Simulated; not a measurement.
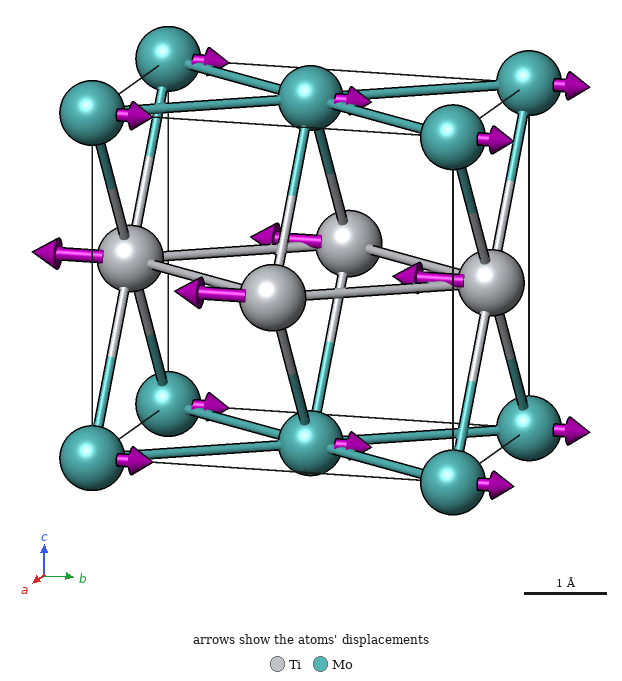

The lowest optical mode of a crystal of TiMo, space group Cmmm (No. 65), at the zone centre. The purple arrows give the relative displacements of the atoms. The picture is a ball-and-stick view of the conventional cell (2 times the calculation's cell), seen slightly off an axis. Lengths and directions refer to the drawn axes.

Method: DFT PBE, scalar-relativistic, plane waves, PAW. Settings: plane-wave cutoff 420 eV; k-point mesh 20 × 20 × 14; occupations fermi dirac; smearing width 0.15 eV; no spin polarisation.

The frequencies depend somewhat on the k-mesh and the smearing.

Question: Is this crystal at a minimum with respect to the drawn distortion?

Answer: Yes: this softest mode has a real frequency, and so have all others here. That speaks for this wave vector alone: the rest of the zone wasn't checked in this run. This is the B₂u mode at 168 cm⁻¹, the lowest optical level, infrared-active by symmetry. The Ti sublattice moves against the Mo sublattice, along b; the kinetic energy is shared as Ti 67 %, Mo 33 %. The crystal is a metal, so free carriers screen the infrared response.

Timing: the PBE phonon run behind this needed 4.9 min (wall time) on one thread of Intel Xeon at 2.7 GHz, with a peak memory of 1.6 GiB. The command was `dft run input.yaml --threads 1 --pin off --max-ram 2560MiB --backend cpu --events-out ev --progress --plain --runs-dir out`. The host was shared with other jobs. The program was a development build.
